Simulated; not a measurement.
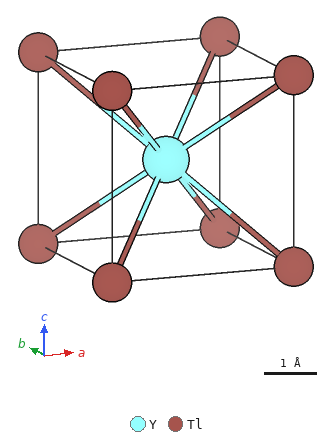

Lattice vibrations of a crystal of YTl, space group Pm-3m (No. 221), at the zone centre. A ball-and-stick model of the cell of the calculation, seen slightly off an axis.

Method: DFT PBE, scalar-relativistic, plane waves, PAW. Set-up: plane-wave cutoff 420 eV; k-point mesh 12 × 12 × 12; occupations fermi dirac; smearing width 0.15 eV; no spin polarisation.

The frequencies depend somewhat on the k-mesh and the smearing.

Which optical modes does it have, at what frequencies, and is it stable there?

Answer. The calculation's cell holds 2 atoms, so there are 3 optical modes, in 1 level. The optical modes span T₁u. No level is unstable.

```json
{"level": "1", "symmetry": "T₁u", "frequency (cm⁻¹)": "98", "activity": "infrared-active"}
```

In this calculation the crystal has no gap, so free carriers would screen its infrared response.

The modes drawn as arrows (one member of each degenerate set):

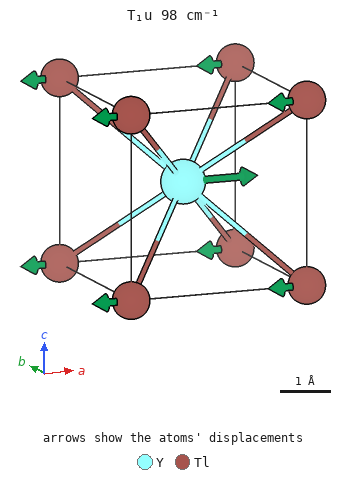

Run time: the PBE phonon run behind this took 32 s of wall time on one thread (processor not recorded). The program was a development build.
